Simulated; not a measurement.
## Ir: a failed or faulty run and its cure

System: Ir (P6₃/mmc, 2 atoms in the cell).
Method of the first run: DFT, PBE, plane waves, PAW.

The structure derives from a Materials Project entry. Text and figures count atoms from 1; the logs count them from 0 in places.

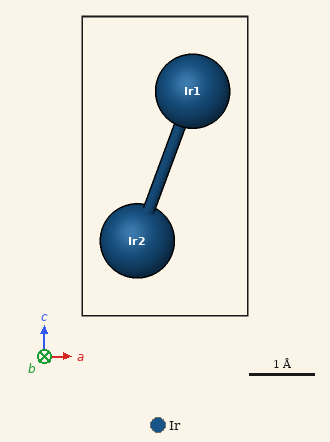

Fig. 1: The input geometry (ball-and-stick view of the cell of the calculation, along the b axis; atoms are numbered from 1 in the order of the input). Near neighbours in the crystal (not all of them lie inside the picture): Ir has 12 Ir at 2.89 to 2.97 Å.

### Input file, the first run
```yaml
crystal:
  lattice:
    - [2.9714881261, 0.0, 0.0]
    - [-1.4857440631, 2.5733842043, 0.0]
    - [0.0, 0.0, 4.6407816]
  atoms:
    - { symbol: Ir, position: [0.6666666667, 0.3333333333, 0.75] }
    - { symbol: Ir, position: [0.3333333333, 0.6666666667, 0.25] }
basis:
  ecutwfc: 420
kpoints:
  mp_grid: { grid: [18, 18, 12] }
hamiltonian:
  xc: pbe
scf:
  occupations: { method: gaussian, width: 0.15 }
  max_iter: 50
output:
  forces: true
  eigenvalues: true
  stress: true
ENCUT: 0.3
```

Launched with:
```bash
dft run input.yaml --threads 1 --pin off --max-ram 2560MiB --backend cpu --events-out ev --progress --plain --runs-dir out
```

Hardware: 1 thread of AMD EPYC (Zen 3), 189 GiB of memory available, shared host.

### Output (the first run)
```
Error: YAML parse error: error: line 22 column 1: unknown field `ENCUT`, expected one of crystal, accuracy, basis, kpoints, hamiltonian, magnetization, projection, total_charge, correlation, batch, efield, external_charges, scf, relax, neb, saddle, md, ramp, phonons, dielectric, real_time, elastic, magnetic_configurations, gw, evaluate, workflow, output, checkpoint, execution
  --> <input>:22:1
   |
20 |   eigenvalues: true
21 |   stress: true
22 | ENCUT: 0.3
   | ^ unknown field `ENCUT`, expected one of crystal, accuracy, basis, kpoints, hamiltonian, magnetization, projection, total_charge, correlation, batch, efield, external_charges, scf, relax, neb, saddle, md, ramp, phonons, dielectric, real_time, elastic, magnetic_configurations, gw, evaluate, workflow, output, checkpoint, execution
```

Q: Diagnose this run and give a change of the input that cures it.

A: The input was spoiled on purpose: a keyword of another program (`ENCUT`). The program refused the input: “YAML parse error: error: line 22 column 1: unknown field `ENCUT`, expected one of crystal, accuracy, basis, kpoints, hamiltonian, magnetization, projection, total_charge, correlation, batch, efield, external_charges, scf, relax, neb, saddle, md, ramp, phonons, dielectric, real_time, elastic, magnetic_configurations, …”

A run of the same system that converges differs from this input as follows (lines with − go, lines with + come):
```diff
-  max_iter: 50
-ENCUT: 0.3
```

### Output, shortened to warnings, some set-up lines, iterations and results (the second run)
```
Basis set: ecut = 420 eV, 687 PW (Γ), exchange–correlation on 40×40×64 points (8 copies of the dense FFT grid, shifted against one another)
Symmetry: 24 space group operations
k-points: 259 of 3888
Initial density: superposition of atomic densities (neutral atoms: chi_scale 0, normalization atom), corrected by the library's trained network
[...]
SCF iter   1: F=—  HF=-23869.482780 eV  |F-HF|=—  |Δ(HF+E_count)|=         —  Δρ=7.33e-3  dr2=9.19e-3  ethr=1.77e-3  ⟨swp⟩=4.2  Hψ=20027  notcnv=0
SCF iter   2: F=—  HF=-23869.485104 eV  |F-HF|=—  |Δ(HF+E_count)|=   2.32e-3  Δρ=4.25e-3  dr2=2.91e-3  ethr=2.70e-5  ⟨swp⟩=2.5  Hψ=9672  notcnv=0
SCF iter   3: F=—  HF=-23869.486252 eV  |F-HF|=—  |Δ(HF+E_count)|=   1.15e-3  Δρ=4.08e-4  dr2=2.23e-5  ethr=8.57e-6  ⟨swp⟩=2.0  Hψ=7788  notcnv=0
SCF iter   4: F=—  HF=-23869.486261 eV  |F-HF|=—  |Δ(HF+E_count)|=   8.80e-6  Δρ=6.87e-5  dr2=1.05e-6  ethr=6.55e-8  ⟨swp⟩=2.4  Hψ=8555  notcnv=0
SCF iter   5: F=-23869.486262 eV  HF=-23869.486262 eV  |F-HF|=1.48e-8  |Δ(HF+E_count)|=   6.77e-7  Δρ=1.66e-5  dr2=5.37e-8  ethr=3.08e-9  ⟨swp⟩=2.0  Hψ=7550  notcnv=0
SCF iter   6: F=-23869.486262 eV  HF=-23869.486262 eV  |F-HF|=1.64e-10  |Δ(HF+E_count)|=   1.98e-8  Δρ=3.80e-6  dr2=3.46e-9  ethr=1.58e-10  ⟨swp⟩=2.0  Hψ=17239  notcnv=0
SCF 1 converged in 6 iterations: F = -23869.486262 eV  dr2 = 3.46e-9
SCF converged after 6 iterations
Free energy (F): -23869.486262 eV
Harris-Foulkes:  -23869.486262 eV  (|F-HF|=1.64e-10)
Internal energy: -23869.445945 eV  (E = F + TS)
E sigma→0 (E₀):  -23869.466103 eV
Entropy (-TS):   -0.040317 eV (-20.159 meV/atom)
Fermi energy:    19.350916 eV
--- Per-component energies (eV) ---
  E_band       = -357.142521
  E_kinetic    = 1232.045941
  E_local      = -2648.382404  (includes V_loc(G=0)·N_el)
  E_nonlocal   = 145.069979
  E_hartree    = 984.163693
  E_xc         = -529.691560
  E_vxc        = -591.692181  (∫ρ·V_xc dr)
  E_paw        = -18445.825502  (= ΣΔE_a)
  E_vpaw       = -462.511305  (= ΣTr[D̂ρ^β])
  E_aug_tail   = 0.000125  (compensation charges beyond the density's cutoff)
  E_ewald      = -4606.826216
  E_smearing   = -0.040317  (= −TS)
  E_closure    = 0.000000  (closes the sum)
  Σ components = -23869.486262   (vs F -23869.486262, Δ=0.00e0)
--- Forces (eV/Å), atoms counted from 1 ---
  atom   1  Ir     0.00000000     0.00000000     0.00000000
  atom   2  Ir    -0.00000000    -0.00000000     0.00000000
  max |Σ_I F_I| component: 9.25e-18 eV/Å
--- Stress (GPa, compression-positive) ---
      -41.236735       0.000000       0.000000
        0.000000     -41.236735       0.000000
        0.000000       0.000000     -37.934568
  P = ⅓ Tr σ = -40.1360 GPa (-401.360 kbar)
```

### The two runs side by side

| quantity | the first run | the second run |
| --- | --- | --- |
| outcome | refused | converged |
| free energy per atom (eV) | – | −11934.7431 |
| gap on the mesh (eV) | – | 0.00 |
| pressure (GPa) | – | −40.14 |
| volume per atom (Å³) | – | 17.74 |
| largest force (eV/Å) | – | 0.000 |
| SCF iterations | – | 6 |
| irreducible k-points | – | 259 |
| plane waves at Γ | – | 687 |

Notes on the second run: Spin–orbit coupling is left out, which matters for Ir. The cell is under a tension of 40 GPa at this level, so it is not at its volume of zero pressure.
